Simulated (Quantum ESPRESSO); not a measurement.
**Run report: Mo, band-structure run (part 2 of 2)**

Continued. System: Mo (Im-3m, 1 atom in the cell). Method: Kohn-Sham DFT of a periodic cell, PBE, PseudoDojo 0.4.1 SR PBE standard, no spin polarisation (Quantum ESPRESSO 7.5); cutoff 1088.45 eV, 12×12×12 k-mesh, fermi-dirac of 0.05 eV. The structure derives from a Materials Project entry.

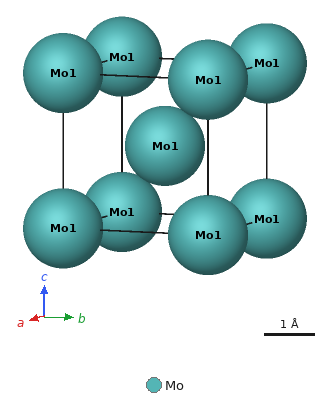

*The structure (spheres-only view of the cell 2 times as large as that of the calculation, set on its symmetry axes, seen slightly off an axis; atoms are numbered from 1 in the order of the input). An atom can appear more than once, as a periodic image.*

### Output, continued
```
          k = 0.4330 0.3608 0.2165 (  1291 PWs)   bands (ev):

   -40.0712 -14.7529 -14.1853 -13.8169  16.9396  17.7691  20.0901  22.8659
    23.3074  28.3390  31.5689  33.7808  35.7881

          k = 0.0000-0.0722 0.2165 (  1306 PWs)   bands (ev):

   -40.2506 -13.9809 -13.7656 -13.7025  15.1469  19.2926  19.5240  20.6370
    21.2868  23.0809  36.8770  37.6851  38.1729

          k = 0.4330 0.2887 0.2887 (  1293 PWs)   bands (ev):

   -40.0700 -14.6726 -14.2431 -13.8595  17.2638  18.1633  19.2137  22.8900
    23.2982  28.8544  31.7689  33.3602  35.8011

          k = 0.5052 0.3608 0.2887 (  1287 PWs)   bands (ev):

   -40.0606 -14.6062 -14.3657 -13.8752  17.2523  18.3097  19.2952  23.0461
    23.2757  30.1884  30.8124  32.4168  35.8869

          k = 0.0000-0.1443 0.2887 (  1306 PWs)   bands (ev):

   -40.1904 -14.3053 -13.8738 -13.7027  16.0039  18.8019  19.3241  21.3490
    21.9054  23.2770  36.1013  37.1506  40.0318

          k = 0.0722-0.0722 0.2887 (  1303 PWs)   bands (ev):

   -40.1996 -14.2028 -13.8567 -13.7567  15.9743  19.1403  19.2632  20.8797
    21.5308  23.3980  36.9465  37.3806  39.2549

          k =-0.0000-0.2165 0.3608 (  1298 PWs)   bands (ev):

   -40.1295 -14.6208 -13.9801 -13.7017  16.2772  18.3545  19.6975  21.8993
    23.4517  23.5588  34.5161  35.7647  40.6076

          k = 0.0722-0.1443 0.3608 (  1297 PWs)   bands (ev):

   -40.1402 -14.4803 -13.9796 -13.7699  16.6203  18.6165  19.1985  21.1894
    22.8811  23.7996  35.2858  37.0026  40.1736

          k = 0.0000-0.2887 0.4330 (  1295 PWs)   bands (ev):

   -40.0845 -14.8462 -14.0567 -13.7008  16.0877  18.0513  20.4797  22.2100
    24.3019  24.8945  33.0571  34.2975  38.6211

          k = 0.0722-0.2165 0.4330 (  1292 PWs)   bands (ev):

   -40.0882 -14.7197 -14.0892 -13.7710  16.5966  18.3717  19.4753  21.7503
    23.7341  25.1326  33.7435  35.6127  38.8035

          k = 0.1443-0.1443 0.4330 (  1298 PWs)   bands (ev):

   -40.0896 -14.6388 -14.1324 -13.8020  17.1010  18.0895  19.3325  21.4397
    23.3944  25.3402  34.1297  36.2235  39.2765

          k =-0.8660-0.3608-0.3608 (  1298 PWs)   bands (ev):

   -40.0679 -14.9275 -14.0845 -13.7004  15.9732  17.9448  20.9038  22.1357
    24.9109  25.5394  32.2069  33.8380  37.6807

          k =-0.7939-0.2887-0.3608 (  1292 PWs)   bands (ev):

   -40.0580 -14.8565 -14.1521 -13.7703  16.3849  18.2509  19.8759  21.8616
    24.5175  26.5902  32.2269  34.6857  37.4156

          k =-0.7217-0.2165-0.3608 (  1295 PWs)   bands (ev):

   -40.0523 -14.7395 -14.2711 -13.8108  17.0883  18.0992  19.2187  21.9397
    23.7137  27.4153  32.5691  34.7020  38.3386

          k =-0.7217-0.2887-0.2887 (  1288 PWs)   bands (ev):

   -40.0386 -14.7724 -14.3270 -13.8124  16.9747  18.2913  19.0613  22.1012
    24.0215  28.7249  31.4432  33.8935  38.1211

          k =-0.6495-0.2165-0.2887 (  1285 PWs)   bands (ev):

   -40.0315 -14.6687 -14.4696 -13.8230  17.5883  17.9830  18.6313  22.6385
    23.4544  29.8414  31.4520  32.6993  39.6925

          k = 0.2887 0.2887 0.2887 (  1301 PWs)   bands (ev):

   -40.1013 -14.6767 -13.9377 -13.9377  17.9122  17.9122  18.1602  22.9734
    22.9734  27.0235  34.4030  34.8756  34.8756

          k = 0.3608 0.3608 0.2887 (  1290 PWs)   bands (ev):

   -40.0748 -14.6642 -14.1325 -13.9595  17.6979  17.8090  19.1103  23.0788
    23.2364  28.8074  32.0210  34.1138  34.2235

          k = 0.4330 0.4330 0.2887 (  1274 PWs)   bands (ev):

   -40.0651 -14.6271 -14.2369 -13.9674  17.6028  17.7817  19.5641  23.1367
    23.3157  29.8215  30.8244  33.8343  33.9190

          k = 0.0000 0.0000 0.2887 (  1309 PWs)   bands (ev):

   -40.2092 -14.0490 -13.8487 -13.8487  15.8546  19.7404  19.7404  20.1712
    20.6635  23.5115  37.6983  38.1027  39.1975

          k = 0.4330 0.3608 0.3608 (  1278 PWs)   bands (ev):

   -40.0629 -14.5225 -14.2833 -14.0552  17.7514  18.3098  18.9270  23.2446
    23.3128  30.3404  31.1347  32.5963  34.0054

          k = 0.0000-0.0722 0.3608 (  1299 PWs)   bands (ev):

   -40.1522 -14.2943 -13.9603 -13.8880  16.6481  19.0444  19.5505  20.4278
    21.7017  23.8453  36.2530  38.0460  40.1085

          k =-0.0000-0.1443 0.4330 (  1289 PWs)   bands (ev):

   -40.0945 -14.5748 -14.0698 -13.8837  16.9122  18.6710  19.1863  21.1614
    23.2406  24.4194  34.7920  37.1644  39.2160

          k = 0.0722-0.0722 0.4330 (  1303 PWs)   bands (ev):

   -40.0969 -14.4745 -14.0914 -13.9451  17.2068  18.2534  19.7916  20.6957
    22.6874  24.4248  35.3704  37.8883  39.8392

          k = 0.0000-0.2165 0.5052 (  1301 PWs)   bands (ev):

   -40.0520 -14.7797 -14.1487 -13.8759  16.6371  18.9204  18.9585  21.3849
    24.7223  25.7569  33.1098  36.0833  37.3421

          k = 0.0722-0.1443 0.5052 (  1297 PWs)   bands (ev):

   -40.0486 -14.6593 -14.2148 -13.9489  17.1831  18.0129  19.5347  21.3187
    23.7245  25.8833  34.0417  36.3719  38.2992

          k =-0.8660-0.2887-0.2887 (  1296 PWs)   bands (ev):

   -40.0363 -14.8541 -14.1774 -13.8727  16.4857  18.8253  19.1676  21.3125
    25.3976  26.7982  31.9098  35.8116  36.4547

          k =-0.7939-0.2165-0.2887 (  1297 PWs)   bands (ev):

   -40.0205 -14.7704 -14.2853 -13.9446  16.8641  18.3235  19.1781  21.5217
    24.6600  27.7945  32.0655  35.0670  37.7339

          k =-0.7217-0.1443-0.2887 (  1296 PWs)   bands (ev):

   -40.0147 -14.6882 -14.3894 -13.9588  17.4078  17.6045  19.1895  22.1586
    23.8635  28.1658  32.5991  34.2218  39.1278

          k =-0.7217-0.2165-0.2165 (  1288 PWs)   bands (ev):

   -40.0023 -14.6765 -14.4792 -13.9583  17.2720  17.7996  18.8556  22.6206
    23.9580  30.0986  31.2407  32.9204  39.5799

          k = 0.4330 0.4330 0.4330 (  1256 PWs)   bands (ev):

   -40.0603 -14.2980 -14.2980 -14.2980  18.3783  18.3783  18.3783  23.3459
    23.3459  30.4248  32.3463  32.3463  32.3463

          k = 0.0000 0.0000 0.4330 (  1297 PWs)   bands (ev):

   -40.0996 -14.3372 -14.0764 -14.0764  17.2402  18.3743  20.3621  20.3621
    21.8289  24.3074  36.1160  39.0134  39.3150

          k =-0.0000-0.0722 0.5052 (  1298 PWs)   bands (ev):

   -40.0465 -14.5174 -14.1902 -14.1200  17.3502  17.6920  20.4386  20.9734
    23.0254  25.1099  35.5440  37.5720  37.8414

          k = 0.0000-0.1443 0.5774 (  1302 PWs)   bands (ev):

   -40.0073 -14.6879 -14.2722 -14.1090  16.8827  17.6756  20.2833  21.2602
    24.5004  26.8149  33.3009  35.6839  37.7942

          k = 0.0722-0.0722 0.5774 (  1294 PWs)   bands (ev):

   -40.0025 -14.6057 -14.3300 -14.1593  17.0357  17.2887  20.5546  21.7924
    23.7854  26.5624  34.2961  35.2988  38.2011

          k =-0.8660-0.2165-0.2165 (  1300 PWs)   bands (ev):

   -39.9929 -14.7523 -14.3019 -14.1022  16.6872  17.7004  20.2152  21.2773
    25.2097  28.3539  31.4812  34.8069  37.9979

          k =-0.7939-0.1443-0.2165 (  1297 PWs)   bands (ev):

   -39.9770 -14.6712 -14.4216 -14.1540  16.7237  17.1547  20.3876  22.3600
    24.5477  28.7603  31.9472  33.6104  39.1787

          k =-0.7217-0.1443-0.1443 (  1289 PWs)   bands (ev):

   -39.9659 -14.5790 -14.5790 -14.1533  16.8120  16.8120  20.2781  23.7605
    23.7605  31.1858  31.1858  31.2738  40.3319

          k =-0.0000-0.0000 0.5774 (  1296 PWs)   bands (ev):

   -39.9981 -14.5010 -14.3082 -14.3082  16.9076  17.1535  21.6570  21.6570
    23.1885  25.9320  35.6506  35.6506  37.2082

          k = 0.0000-0.0722 0.6495 (  1291 PWs)   bands (ev):

   -39.9624 -14.5961 -14.3930 -14.3345  16.4453  16.7551  21.9792  22.2757
    24.3089  27.5310  33.1085  33.7860  38.7215

          k =-0.8660-0.1443-0.1443 (  1292 PWs)   bands (ev):

   -39.9493 -14.6487 -14.4238 -14.3256  16.2934  16.5866  21.9822  22.4468
    25.0281  29.3555  30.9399  32.9000  39.7630

          k =-0.7939-0.0722-0.1443 (  1293 PWs)   bands (ev):

   -39.9391 -14.5951 -14.5066 -14.3510  16.1863  16.3289  22.1309  23.5881
    24.5699  29.3333  31.6197  31.7591  40.1305

          k = 0.0000 0.0000 0.7217 (  1280 PWs)   bands (ev):

   -39.9292 -14.5439 -14.4799 -14.4799  15.9721  16.1458  23.5221  23.5221
    24.3664  28.4430  31.9177  31.9177  39.6954

          k =-0.8660-0.0722-0.0722 (  1286 PWs)   bands (ev):

   -39.9171 -14.5716 -14.5114 -14.4854  15.8333  15.8897  23.8361  24.0313
    24.8989  29.8131  30.3092  30.9716  40.7302

          k =-0.8660-0.8660-0.8660 (  1264 PWs)   bands (ev):

   -39.9052 -14.5432 -14.5432 -14.5432  15.6524  15.6524  24.8523  24.8523
    24.8523  29.9289  29.9289  29.9289  40.3156

     the Fermi energy is    20.9219 ev

!    total energy              =    -140.55773904 Ry
     estimated scf accuracy    <          4.5E-12 Ry
     smearing contrib. (-TS)   =      -0.00018742 Ry
     internal energy E=F+TS    =    -140.55755162 Ry

     The total energy is F=E-TS. E is the sum of the following terms:
     one-electron contribution =     -18.78256729 Ry
     hartree contribution      =      17.99674612 Ry
     xc contribution           =     -20.61067934 Ry
     ewald contribution        =    -119.16105111 Ry

     convergence has been achieved in   8 iterations

     Forces acting on atoms (cartesian axes, Ry/au):

     atom    1 type  1   force =     0.00000000    0.00000000    0.00000000

     Total force =     0.000000     Total SCF correction =     0.000000

     Computing stress (Cartesian axis) and pressure

          total   stress  (Ry/bohr**3)                   (kbar)     P=      -15.21
  -0.00010342  -0.00000000  -0.00000000          -15.21       -0.00       -0.00
  -0.00000000  -0.00010342  -0.00000000           -0.00      -15.21       -0.00
   0.00000000   0.00000000  -0.00010342            0.00        0.00      -15.21

=------------------------------------------------------------------------------=
   JOB DONE.
=------------------------------------------------------------------------------=
```

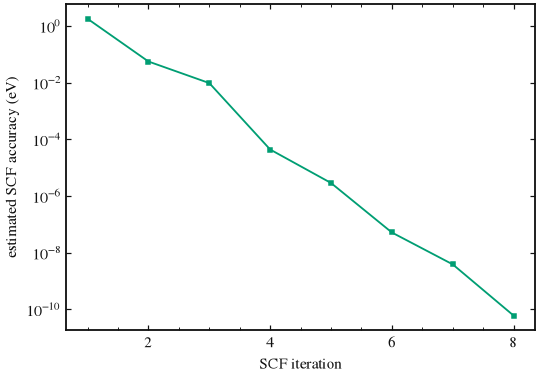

*Convergence of the self-consistent field: estimated SCF accuracy against the iteration.*

The field takes 8 iterations in all.

The run was set up as follows.

### The input
```
&CONTROL
  calculation = 'scf'
  prefix = 'pwscf'
  outdir = './tmp'
  pseudo_dir = './pseudo'
  tprnfor = .true.
  tstress = .true.
  disk_io = 'low'
/
&SYSTEM
  ibrav = 0
  nat = 1
  ntyp = 1
  ecutwfc = 80
  nbnd = 13
  occupations = 'smearing'
  smearing = 'fd'
  degauss = 0.00367493
/
&ELECTRONS
  conv_thr = 2d-10
  electron_maxstep = 120
  mixing_beta = 0.5
/
ATOMIC_SPECIES
Mo    95.9500 Mo.upf
CELL_PARAMETERS bohr
  -2.9929651906    2.9929651906    2.9929651906
   2.9929651906   -2.9929651906    2.9929651906
   2.9929651906    2.9929651906   -2.9929651906
ATOMIC_POSITIONS bohr
Mo     0.0000000000    0.0000000000    0.0000000000
K_POINTS automatic
12 12 12 0 0 0
```

### File bands.in
```
&CONTROL
  calculation = 'bands'
  prefix = 'pwscf'
  outdir = './tmp'
  pseudo_dir = './pseudo'
  disk_io = 'low'
  verbosity = 'high'
/
&SYSTEM
  ibrav = 0
  nat = 1
  ntyp = 1
  ecutwfc = 80
  nbnd = 13
  occupations = 'smearing'
  smearing = 'fd'
  degauss = 0.00367493
/
&ELECTRONS
  conv_thr = 1d-08
  electron_maxstep = 120
  mixing_beta = 0.5
  diago_full_acc = .true.
  startingwfc = 'random'
/
ATOMIC_SPECIES
Mo    95.9500 Mo.upf
CELL_PARAMETERS bohr
  -2.9929651906    2.9929651906    2.9929651906
   2.9929651906   -2.9929651906    2.9929651906
   2.9929651906    2.9929651906   -2.9929651906
ATOMIC_POSITIONS bohr
Mo     0.0000000000    0.0000000000    0.0000000000
K_POINTS crystal
60
 0.0000000000  0.0000000000  0.0000000000 1
 0.0416666667 -0.0416666667  0.0416666667 1
 0.0833333333 -0.0833333333  0.0833333333 1
 0.1250000000 -0.1250000000  0.1250000000 1
 0.1666666667 -0.1666666667  0.1666666667 1
 0.2083333333 -0.2083333333  0.2083333333 1
 0.2500000000 -0.2500000000  0.2500000000 1
 0.2916666667 -0.2916666667  0.2916666667 1
 0.3333333333 -0.3333333333  0.3333333333 1
 0.3750000000 -0.3750000000  0.3750000000 1
 0.4166666667 -0.4166666667  0.4166666667 1
 0.4583333333 -0.4583333333  0.4583333333 1
 0.5000000000 -0.5000000000  0.5000000000 1
 0.4375000000 -0.4375000000  0.5000000000 1
 0.3750000000 -0.3750000000  0.5000000000 1
 0.3125000000 -0.3125000000  0.5000000000 1
 0.2500000000 -0.2500000000  0.5000000000 1
 0.1875000000 -0.1875000000  0.5000000000 1
 0.1250000000 -0.1250000000  0.5000000000 1
 0.0625000000 -0.0625000000  0.5000000000 1
 0.0000000000  0.0000000000  0.5000000000 1
 0.0000000000  0.0000000000  0.4444444444 1
 0.0000000000  0.0000000000  0.3888888889 1
 0.0000000000  0.0000000000  0.3333333333 1
 0.0000000000  0.0000000000  0.2777777778 1
 0.0000000000  0.0000000000  0.2222222222 1
 0.0000000000  0.0000000000  0.1666666667 1
 0.0000000000  0.0000000000  0.1111111111 1
 0.0000000000  0.0000000000  0.0555555556 1
 0.0000000000  0.0000000000  0.0000000000 1
 0.0227272727  0.0227272727  0.0227272727 1
 0.0454545455  0.0454545455  0.0454545455 1
 0.0681818182  0.0681818182  0.0681818182 1
 0.0909090909  0.0909090909  0.0909090909 1
 0.1136363636  0.1136363636  0.1136363636 1
 0.1363636364  0.1363636364  0.1363636364 1
 0.1590909091  0.1590909091  0.1590909091 1
 0.1818181818  0.1818181818  0.1818181818 1
 0.2045454545  0.2045454545  0.2045454545 1
 0.2272727273  0.2272727273  0.2272727273 1
 0.2500000000  0.2500000000  0.2500000000 1
 0.2708333333  0.1875000000  0.2708333333 1
 0.2916666667  0.1250000000  0.2916666667 1
 0.3125000000  0.0625000000  0.3125000000 1
 0.3333333333  0.0000000000  0.3333333333 1
 0.3541666667 -0.0625000000  0.3541666667 1
 0.3750000000 -0.1250000000  0.3750000000 1
 0.3958333333 -0.1875000000  0.3958333333 1
 0.4166666667 -0.2500000000  0.4166666667 1
 0.4375000000 -0.3125000000  0.4375000000 1
 0.4583333333 -0.3750000000  0.4583333333 1
 0.4791666667 -0.4375000000  0.4791666667 1
 0.5000000000 -0.5000000000  0.5000000000 1
 0.2500000000  0.2500000000  0.2500000000 1
 0.2083333333  0.2083333333  0.2916666667 1
 0.1666666667  0.1666666667  0.3333333333 1
 0.1250000000  0.1250000000  0.3750000000 1
 0.0833333333  0.0833333333  0.4166666667 1
 0.0416666667  0.0416666667  0.4583333333 1
 0.0000000000  0.0000000000  0.5000000000 1
```

Launched with:
```bash
OMP_NUM_THREADS=1 pw.x -in pw.in > pw.out
OMP_NUM_THREADS=1 pw.x -in bands.in > bands.out
```

### Key numbers

```json
{"quantity": "outcome", "value": "converged"}
{"quantity": "space group (tolerance 0.01 Å)", "value": "Im-3m (229)"}
{"quantity": "electrons treated", "value": "14"}
{"quantity": "free energy", "value": "−1912.3855 eV"}
{"quantity": "Fermi energy", "value": "20.922 eV"}
{"quantity": "gap on the k-point mesh", "value": "none (metallic)"}
{"quantity": "pressure", "value": "−1.52 GPa"}
{"quantity": "largest force (length of the vector)", "value": "under 0.001 eV/Å"}
{"quantity": "hardware", "value": "1 thread of Arm Neoverse V1, 24 GiB of memory available, shared host"}
{"quantity": "wall time", "value": "23 s"}
{"quantity": "peak memory", "value": "0.09 GiB"}
```
